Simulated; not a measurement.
## Ti: single-point calculation

- system: Ti (P2₁/m, 2 atoms in the cell)
- method: DFT PBEsol, scalar-relativistic, plane waves, PAW, PAW set soft_1, no spin polarisation

The structure derives from an entry of the Crystallography Open Database. Figures and captions count atoms from 1; the log counts them from 0 in places.

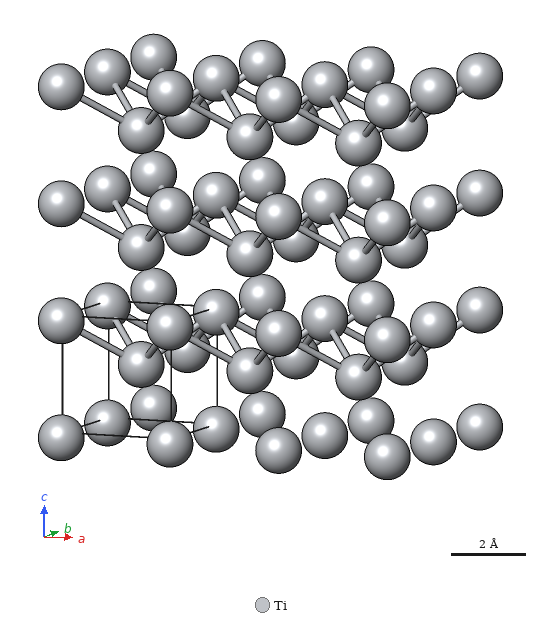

The structure as given in the input (ball-and-stick view of the cell of the calculation, set on other vectors, repeated 3 × 2 × 3, seen slightly off an axis). An atom can appear more than once, as a periodic image. Near neighbours in the periodic cell (some may lie outside the picture): Ti has 4 Ti at 2.58 to 2.67 Å.

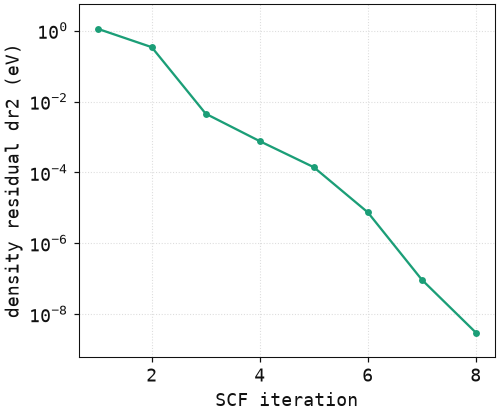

Convergence of the self-consistent field: density residual dr2 against the SCF iteration. The residual falls at every step.

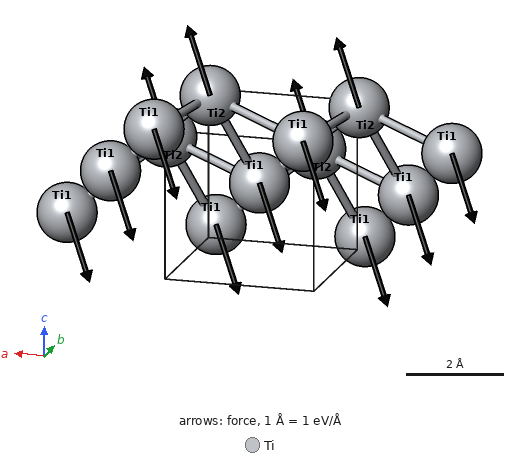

Forces on the atoms as black arrows (ball-and-stick view of the cell of the calculation, set on other vectors, seen at an oblique angle; bonded neighbours outside the cell are drawn too; atoms are numbered from 1 in the order of the input). The largest act on Ti1, Ti2 (1.56 eV/Å). The geometry is not a stationary point of this energy.

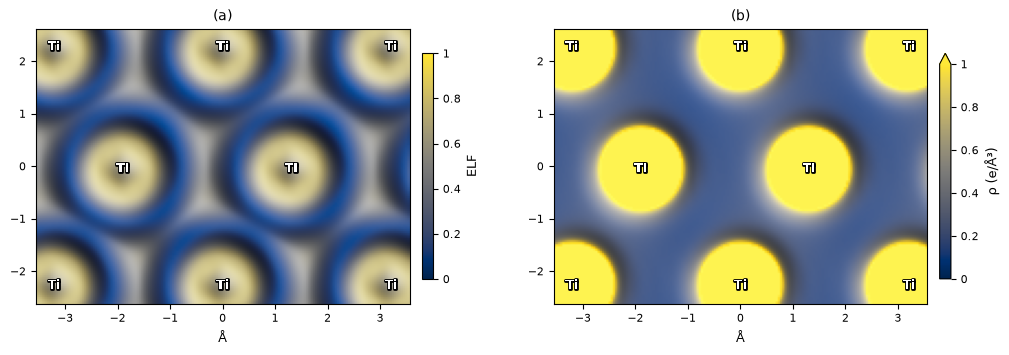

(a) electron localisation function; (b) valence electron density on the (110) plane of the conventional cell. The section cuts through Ti sites. Ti–Ti (2.58 Å): the density is about 0.26 e/Å³ at the midpoint; the ELF is about 0.15 at the midpoint; no shared electron pair. Ti–Ti (2.67 Å): ρ at the midpoint is about 0.24 e/Å³; the ELF is about 0.15 at the midpoint (no shared electron pair). Away from the nuclei the density in this plane falls to 0.16 e/Å³ at its lowest. The strong features right at Ti lie inside the PAW spheres (semicore, d or f shells) and say nothing about bonding. The fields are those of the smooth PAW valence density.

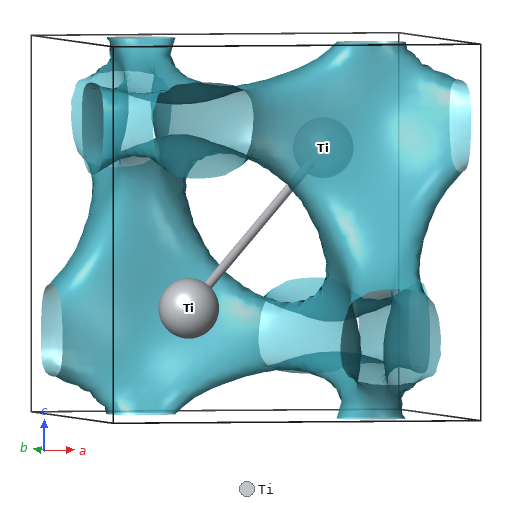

Isosurface of the ELF at 0.4 (cyan), seen at an oblique angle. Core shells and regions of very low density are left out. Sticks mark near contacts. The outline is the cell set on symmetry axes. Profiles from the grid: Ti–Ti (2.58 Å): the ELF is about 0.15 at the midpoint; no localised pair between them. Ti–Ti (2.67 Å): the ELF is about 0.15 at the midpoint; no localised pair between them.

The input and output of the run follow.

**Input file**
```yaml
crystal:
  lattice:
    - [0.0, -3.2099008398, 0.0]
    - [-3.2099008398, 0.0, 0.0]
    - [0.0, 0.0, -3.2099008398]
  atoms:
    - { symbol: Ti, position: [0.5114645286, 0.5458581144, 0.5] }
    - { symbol: Ti, position: [-0.0114645286, -0.0458581144, 0.0] }
basis:
  ecutwfc: 520.0
kpoints:
  mp_grid: { grid: [14, 14, 14] }
hamiltonian:
  xc: pbesol
  pseudopotentials: { kind: paw, paw: { folder: soft_1 } }
scf:
  occupations: { method: gaussian, width: 0.15 }
output:
  forces: true
  stress: true
  eigenvalues: true
  write_density: true
  write_potential: true
  elf: true
  volumetric_format: npy
```

Launch command:
```bash
dft run input.yaml --threads 2 --pin off --max-ram 4096MiB --backend cpu --events-out ev --progress --plain --runs-dir out
```

**Output**
```
Warning: [file] the record states the generating functional pbe (its physics header spells it `PBE`), which answers neither for hamiltonian.xc's functional nor for the pbesol family's — results may be inconsistent (PPs are generated against a specific XC)
Engine: dft, aarch64-unknown-linux-gnu
Pseudopotentials: kind: paw
Pseudopotential: Ti, paw, valence charge 12, recommended cutoff 420 eV (normal), [file]
Functional definition: PBEsol
  exchange = pbesol_x
  correlation = pbesol_c
Crystal: 2 atoms, lattice volume = 33.073 Å³
Basis set: ecut = 520 eV, 895 PW (Γ), exchange–correlation on 48×48×48 points (8 copies of the dense FFT grid, shifted against one another)
Bands: 16, of which v1, the nominal top of the filled ones, is band 12 counted from 1 (11 counted from 0)
Symmetry: 4 space group operations
Space group: P21/m (ITA 11), of the structure as read, at distance tolerance 3.2e-5 Å
k-points: 800 of 2744
Non-local potential: Ti, projectors of the file, l = 0: 3, l = 1: 2, l = 2: 3, l = 3: 1
PAW form: soft (Blöchl's): semilocal exchange-correlation on the pseudo side does not see the compensation charge
PAW frozen core: Ti, regenerated for the run's functional, and the local potential with it (the file was generated under x = pbe(κ = 0.804, μ = 0.2195149727645171), c = pbe(β = 0.06672455060314922))
PAW one-centre angular grid: Ti, 590 points (default); XC on 64 Gauss nodes
Initial density: superposition of atomic densities (chi_scale 0.1, normalization cell)
Initial wavefunctions: pseudopotential atomic-orbital guess
Functional: x = pbesol(κ = 0.804, μ = 0.12345679012345678), c = pbesol(β = 0.046)
SCF iter   1: F=—  HF=-4947.769742 eV  |F-HF|=—  |Δ(HF+E_count)|=         —  Δρ=5.65e-2  dr2=1.13e0  ethr=3.10e-3  ⟨swp⟩=3.5  Hψ=50354  notcnv=0
preconditioner: auto → none  [metal: Δε(μ)=0.001 eV  Ē_g=3.295 eV  σ=0.150 eV  W_gap=0.00  n_scr=6 (ndim 8)  ℏωp=18.3 eV  f_vac=0.000  D(μ)=4.03/eV (n_scr^D=56)  sad-step TF]
SCF iter   2: F=—  HF=-4947.501169 eV  |F-HF|=—  |Δ(HF+E_count)|=   2.69e-1  Δρ=2.99e-2  dr2=3.42e-1  ethr=3.10e-3  ⟨swp⟩=2.1  Hψ=22338  notcnv=0  defer=64
SCF iter   3: F=—  HF=-4947.391306 eV  |F-HF|=—  |Δ(HF+E_count)|=   1.10e-1  Δρ=2.77e-3  dr2=4.52e-3  ethr=1.43e-3  ⟨swp⟩=2.6  Hψ=22102  notcnv=0  defer=64
SCF iter   4: F=—  HF=-4947.390396 eV  |F-HF|=—  |Δ(HF+E_count)|=   9.10e-4  Δρ=1.18e-3  dr2=7.60e-4  ethr=1.88e-5  ⟨swp⟩=2.0  Hψ=20242  notcnv=0  defer=64
SCF iter   5: F=—  HF=-4947.390245 eV  |F-HF|=—  |Δ(HF+E_count)|=   1.51e-4  Δρ=5.25e-4  dr2=1.40e-4  ethr=3.16e-6  ⟨swp⟩=2.3  Hψ=18924  notcnv=0  defer=64
SCF iter   6: F=—  HF=-4947.390213 eV  |F-HF|=—  |Δ(HF+E_count)|=   3.22e-5  Δρ=1.33e-4  dr2=7.45e-6  ethr=5.85e-7  ⟨swp⟩=2.1  Hψ=16139  notcnv=0  defer=64
SCF iter   7: F=—  HF=-4947.390172 eV  |F-HF|=—  |Δ(HF+E_count)|=   4.08e-5  Δρ=1.43e-5  dr2=9.36e-8  ethr=4.17e-10  ⟨swp⟩=6.3  Hψ=82468  notcnv=0
SCF iter   8: F=-4947.390172 eV  HF=-4947.390172 eV  |F-HF|=2.24e-9  |Δ(HF+E_count)|=   2.90e-8  Δρ=2.46e-6  dr2=3.01e-9  ethr=3.90e-10  ⟨swp⟩=4.7  Hψ=67921  notcnv=0
SCF 1 converged in 8 iterations: F = -4947.390172 eV  dr2 = 3.01e-9
  greatest PAW one-centre occupation: 0.999 electrons in one spin orbital (limit 2), on the Ti atom at site 1 (counted from 0), in its partial waves of l = 0
SCF converged after 8 iterations
Free energy (F): -4947.390172 eV
Harris-Foulkes:  -4947.390172 eV  (|F-HF|=2.24e-9)
Internal energy: -4947.341690 eV  (E = F + TS)
E sigma→0 (E₀):  -4947.365931 eV
Entropy (-TS):   -0.048482 eV (-24.241 meV/atom)
Fermi energy:    13.645510 eV
--- Per-component energies (eV) ---
  E_band       = -296.046909
  E_kinetic    = 566.287945
  E_local      = -1719.015060  (includes V_loc(G=0)·N_el)
  E_nonlocal   = 125.241623
  E_hartree    = 685.819467
  E_xc         = -231.144796
  E_vxc        = -290.846855  (∫ρ·V_xc dr)
  E_paw        = -2035.779205  (= ΣΔE_a)
  E_vpaw       = -349.352876  (= ΣTr[D̂ρ^β])
  E_aug_tail   = -0.000056  (compensation charges beyond the density's cutoff)
  E_ewald      = -2339.030377
  E_core_change = 0.278769  (= ΣΔE_core)
  E_smearing   = -0.048482  (= −TS)
  E_closure    = 0.000000  (closes the sum)
  Σ components = -4947.390172   (vs F -4947.390172, Δ=0.00e0)
--- Forces (eV/Å), atoms counted from 1 ---
  atom   1  Ti     1.48451290     0.49223946     0.00000000
  atom   2  Ti    -1.48451290    -0.49223946     0.00000000
  max |Σ_I F_I| component: 0.00e0 eV/Å
--- Stress (GPa, compression-positive) ---
        0.318708       1.117794       0.000000
        1.117793       3.000559       0.000000
        0.000000       0.000000       3.350852
  P = ⅓ Tr σ = 2.2234 GPa (22.234 kbar)
--- Band table (eV; the first three rows and the last of 800) ---
  k-point 0: bands = ["-42.4830", "-42.1442", "-18.9823", "-18.9801", "-18.8806", "-18.4021", "-18.3099", "-18.3087", "7.6967", "11.2473", "11.5704", "14.4493", "14.8862", "14.8940", "16.0516", "16.7706"]
  k-point 1: bands = ["-42.4782", "-42.1479", "-18.9826", "-18.9745", "-18.8764", "-18.4052", "-18.3229", "-18.3158", "7.7885", "11.3002", "11.6088", "14.4351", "14.8965", "14.9061", "15.9237", "16.7631"]
  k-point 2: bands = ["-42.4642", "-42.1588", "-18.9883", "-18.9524", "-18.8643", "-18.4149", "-18.3591", "-18.3367", "8.0587", "11.4466", "11.7190", "14.4003", "14.9105", "14.9596", "15.5673", "16.7980"]
  k-point 799: bands = ["-42.2752", "-42.2752", "-19.0567", "-19.0567", "-18.7664", "-18.7664", "-18.4842", "-18.4842", "12.7674", "12.7674", "13.0994", "13.0994", "13.4626", "13.4626", "17.0211", "17.0211"]
```

**Key numbers**

- outcome: converged
- space group (tolerance 0.01 Å): P2₁/m (11)
- electrons treated: 24
- free energy: −4947.3902 eV
- Fermi energy: 13.646 eV
- gap on the k-point mesh: none (metallic)
- pressure: 2.22 GPa
- largest force (length of the vector): 1.564 eV/Å
- hardware: 2 threads of Arm Neoverse N1, 98 GiB of memory available, shared host
- wall time: 38 s (CPU time 74 s)
- peak memory: 0.69 GiB

**Remarks**

The program warns: the PAW datasets were made with another functional.
